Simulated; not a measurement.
## Single-point calculation, with input and output: SnAu5 (part 2 of 2)

Continued. System: SnAu5 (slab, 18 atoms in the cell). Method: DFT PBE, scalar-relativistic, plane waves, PAW, no spin polarisation; cutoff 420 eV, 9×9×1 k-mesh, Gaussian smearing of 0.1 eV. The structure derives from an entry of the Crystallography Open Database. It belongs to a series of runs on one base structure; here: (0 0 1) slab cut from the bulk.

Geometry of the input (Å; fractional positions):
```
5.1778  0.0000  0.0000
-2.5889  4.4841  0.0000
0.0000  0.0000  27.2806
Au 0.6602  0.9936  0.2749
Au 0.0064  0.6667  0.2749
Au 0.3333  0.3398  0.2749
Au 0.0000  0.0000  0.3622
Sn 0.6667  0.3333  0.3645
Au 0.3333  0.6667  0.3668
Au 0.3269  0.3269  0.4541
Au 0.6731  0.0000  0.4541
Au 0.0000  0.6731  0.4541
Au 0.6667  0.3333  0.5414
Sn 0.3333  0.6667  0.5437
Au 0.0000  0.0000  0.5459
Au 0.9936  0.6602  0.6332
Au 0.3398  0.3333  0.6332
Au 0.6667  0.0064  0.6332
Au 0.3333  0.6667  0.7205
Sn 0.0000  0.0000  0.7228
Au 0.6667  0.3333  0.7251
```

### Output, continued
```
  k-point 1: bands = ["-98.2067", "-98.1719", "-98.1458", "-98.1129", "-98.0642", "-98.0593", "-98.0592", "-98.0377", "-98.0328", "-98.0328", "-97.8018", "-97.7513", "-97.5400", "-97.5350", "-97.5350", "-49.6801", "-49.6792", "-49.6629", "-49.6614", "-49.6412", "-49.6071", "-49.6056", "-49.5987", "-49.5855", "-49.5847", "-49.5707", "-49.5557", "-49.5474", "-49.5451", "-49.5390", "-49.5302", "-49.5283", "-49.5244", "-49.5176", "-49.5124", "-49.5053", "-49.5016", "-49.4929", "-49.4796", "-49.4771",
      "-49.4574", "-49.4452", "-49.4423", "-49.4197", "-49.4168", "-49.3037", "-49.3026", "-49.2356", "-49.2344", "-49.1552", "-49.1076", "-49.0528", "-49.0405", "-49.0266", "-49.0140", "-48.9639", "-48.9612", "-48.9438", "-48.9286", "-48.9281", "-14.2995", "-14.2985", "-14.2980", "-14.2916", "-14.2916", "-14.2871", "-14.2866", "-14.2865", "-14.2786", "-14.2786", "-14.1163", "-14.0905", "-14.0905", "-14.0557", "-14.0553", "-2.7934", "-2.3200", "-1.6718", "0.0046", "0.4314",
      "0.7063", "1.3102", "1.3771", "1.5847", "1.6145", "1.6407", "1.6972", "1.7652", "1.8991", "1.9337", "2.0470", "2.0599", "2.1272", "2.1686", "2.2384", "2.3240", "2.3525", "2.3997", "2.4338", "2.4913", "2.5189", "2.5496", "2.6150", "2.6449", "2.7096", "2.8024", "2.8431", "2.8882", "2.9253", "2.9607", "3.0030", "3.0334", "3.0648", "3.1396", "3.1781", "3.2252", "3.2489", "3.2933", "3.3042", "3.3440",
      "3.3793", "3.4276", "3.4764", "3.5254", "3.5702", "3.5953", "3.6241", "3.6494", "3.6778", "3.6989", "3.7383", "3.8194", "3.8494", "3.8814", "3.9673", "4.0613", "4.1329", "4.1599", "4.3307", "4.3781", "4.4841", "4.5015", "4.5730", "4.5990", "4.6643", "4.7207", "4.7785", "4.8103", "4.8285", "4.8381", "4.8875", "4.9227", "4.9495", "4.9949", "5.0490", "5.6166", "6.4661", "6.5271", "6.8553", "7.0739",
      "7.7668", "7.8930", "7.9914", "8.2282", "8.2795", "8.6360", "8.9741", "9.2466", "9.5280", "9.5782", "9.8415", "9.9394", "10.2202", "10.2731", "10.5624", "10.7069", "10.7195", "10.8283", "11.0630", "11.4209", "11.5170", "11.7550", "11.8555", "11.9889", "12.1121", "12.3799", "12.6169", "12.8349", "13.0193", "13.1966", "13.4546", "13.6659", "13.7937", "14.1764", "14.3165", "14.5068", "14.6179"]
  k-point 2: bands = ["-98.2067", "-98.1718", "-98.1458", "-98.1129", "-98.0636", "-98.0596", "-98.0594", "-98.0372", "-98.0332", "-98.0330", "-97.8018", "-97.7514", "-97.5395", "-97.5354", "-97.5352", "-49.6807", "-49.6775", "-49.6639", "-49.6586", "-49.6404", "-49.6101", "-49.6045", "-49.5986", "-49.5870", "-49.5840", "-49.5719", "-49.5582", "-49.5511", "-49.5452", "-49.5401", "-49.5317", "-49.5287", "-49.5229", "-49.5193", "-49.5115", "-49.5033", "-49.4935", "-49.4849", "-49.4766", "-49.4673",
      "-49.4564", "-49.4516", "-49.4455", "-49.4303", "-49.4200", "-49.3044", "-49.3004", "-49.2379", "-49.2337", "-49.1551", "-49.1076", "-49.0591", "-49.0448", "-49.0139", "-49.0015", "-48.9744", "-48.9640", "-48.9423", "-48.9305", "-48.9290", "-14.3002", "-14.2986", "-14.2983", "-14.2917", "-14.2917", "-14.2887", "-14.2869", "-14.2856", "-14.2787", "-14.2787", "-14.1155", "-14.0906", "-14.0906", "-14.0572", "-14.0555", "-2.5060", "-2.0572", "-1.4304", "0.2659", "0.5809",
      "0.7843", "1.0382", "1.2076", "1.4057", "1.4467", "1.4759", "1.6509", "1.6975", "1.7512", "1.8269", "1.8849", "1.9462", "1.9987", "2.1276", "2.1924", "2.2307", "2.2754", "2.3513", "2.3939", "2.4432", "2.5239", "2.5966", "2.6165", "2.6542", "2.6875", "2.7379", "2.7768", "2.8162", "2.9136", "2.9437", "2.9854", "3.0295", "3.0797", "3.0968", "3.1763", "3.2438", "3.2835", "3.3178", "3.3439", "3.3687",
      "3.4029", "3.4361", "3.4877", "3.5236", "3.5436", "3.6087", "3.6452", "3.7144", "3.7687", "3.7967", "3.8445", "3.8847", "3.9366", "3.9811", "4.0124", "4.0924", "4.1500", "4.3212", "4.3622", "4.3958", "4.4353", "4.5373", "4.5582", "4.6202", "4.6444", "4.7071", "4.7872", "4.8079", "4.8293", "4.8719", "4.9217", "4.9794", "5.0292", "5.0783", "5.1704", "5.8890", "6.0382", "6.2886", "6.5551", "6.9883",
      "7.2527", "7.3314", "7.4497", "7.4890", "7.7153", "8.0447", "8.1608", "8.9565", "9.2082", "9.5591", "9.7732", "10.1483", "10.1682", "10.3084", "10.5716", "10.8492", "10.9840", "11.2606", "11.4710", "11.5761", "11.8025", "12.0985", "12.2477", "12.5319", "12.6852", "12.8696", "13.0981", "13.2450", "13.4491", "13.5723", "13.9087", "14.2582", "14.3841", "14.4662", "14.5670", "14.7827", "15.2610"]
  k-point 14: bands = ["-98.2067", "-98.1718", "-98.1458", "-98.1129", "-98.0615", "-98.0606", "-98.0606", "-98.0350", "-98.0342", "-98.0341", "-97.8017", "-97.7514", "-97.5373", "-97.5364", "-97.5364", "-49.6829", "-49.6722", "-49.6680", "-49.6461", "-49.6378", "-49.6230", "-49.6005", "-49.5964", "-49.5934", "-49.5806", "-49.5728", "-49.5542", "-49.5523", "-49.5492", "-49.5350", "-49.5327", "-49.5239", "-49.5214", "-49.5140", "-49.5103", "-49.5049", "-49.5047", "-49.4850", "-49.4653", "-49.4616",
      "-49.4602", "-49.4594", "-49.4399", "-49.4352", "-49.4324", "-49.3069", "-49.2927", "-49.2456", "-49.2312", "-49.1549", "-49.1078", "-49.0489", "-49.0393", "-49.0306", "-48.9861", "-48.9767", "-48.9753", "-48.9355", "-48.9352", "-48.9319", "-14.3016", "-14.3016", "-14.2966", "-14.2920", "-14.2918", "-14.2903", "-14.2901", "-14.2835", "-14.2789", "-14.2789", "-14.1135", "-14.0908", "-14.0908", "-14.0587", "-14.0587", "-1.4095", "-1.3474", "-0.7843", "0.4799", "0.5106",
      "0.5929", "0.8974", "0.9889", "1.0412", "1.3648", "1.4255", "1.4319", "1.5468", "1.6139", "1.6569", "1.7631", "1.7925", "1.8630", "1.8775", "2.0422", "2.0490", "2.2086", "2.2279", "2.2911", "2.3090", "2.4014", "2.4448", "2.5623", "2.6051", "2.6234", "2.7014", "2.8252", "2.8432", "2.9997", "3.0063", "3.0483", "3.1432", "3.1651", "3.2172", "3.2794", "3.2904", "3.3249", "3.3911", "3.3917", "3.3963",
      "3.4979", "3.5587", "3.5802", "3.6351", "3.6671", "3.6757", "3.8158", "3.9401", "3.9735", "4.0183", "4.0495", "4.0687", "4.2263", "4.2918", "4.3211", "4.4093", "4.4211", "4.4309", "4.4660", "4.4677", "4.4701", "4.4941", "4.5264", "4.5723", "4.5833", "4.5861", "4.6394", "4.6566", "4.7288", "4.7342", "4.7566", "4.7770", "4.8858", "4.9024", "4.9071", "4.9657", "5.0277", "5.1486", "5.1887", "5.4962",
      "5.5484", "5.6494", "6.4343", "6.6438", "6.7451", "7.9218", "8.0651", "8.2689", "10.0223", "10.3030", "10.3477", "11.1071", "11.1276", "11.1662", "11.5266", "11.5506", "11.6342", "12.0048", "12.0468", "12.0644", "12.4531", "12.4676", "12.8276", "13.3120", "13.7763", "13.8530", "14.2041", "14.3326", "14.4921", "14.5268", "14.7157", "14.7562", "15.0331", "15.0333", "15.1143", "15.4809", "15.6449"]
```

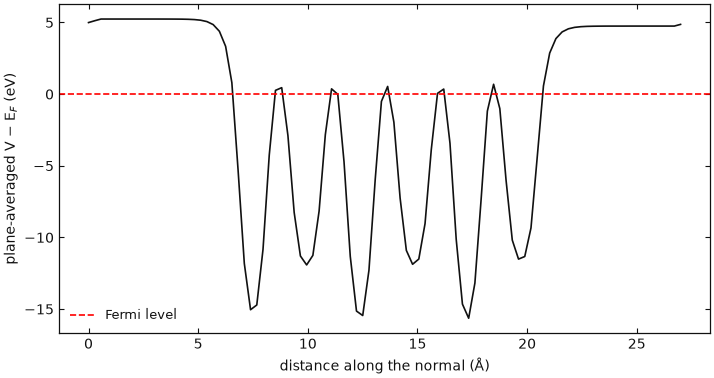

Plane average of the electrostatic potential energy of an electron across the cell, from the Fermi level. The vacuum level lies 4.75 eV above the Fermi level on the upper side and 5.24 eV on the lower.

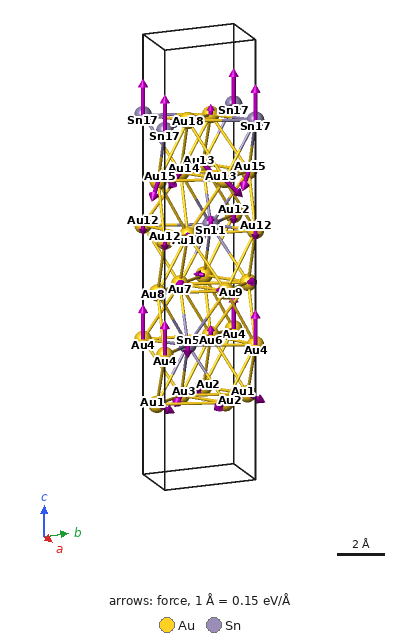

Forces on the atoms as pink arrows (ball-and-stick view of the cell of the calculation, with the vacuum cut short, seen slightly off an axis; atoms are numbered from 1 in the order of the input); the smallest are left out. The largest act on Sn17 (0.24 eV/Å); Au4 (0.23 eV/Å); Au13, Au14, Au15 (0.17 eV/Å); Au1, Au2, Au3 (0.13 eV/Å), among others. The geometry is not a stationary point of this energy.

### Summary

| quantity | value |
| --- | --- |
| outcome | converged |
| electrons treated | 327 |
| free energy | −215311.5549 eV |
| work function, top face | 4.75 eV |
| work function, bottom face | 5.24 eV |
| Fermi energy | 7.348 eV |
| gap on the k-point mesh | none (metallic) |
| work function (upper face) | 4.75 eV |
| largest force (length of the vector) | 0.239 eV/Å |
| wall time | 35 s (CPU time 4.6 min) |
| peak memory | 4.7 GiB |

### Remarks

Spin–orbit coupling is left out, which matters for Au.

Hardware: 8 threads of Arm Neoverse V1. The host was shared with other jobs. The program was a development build.
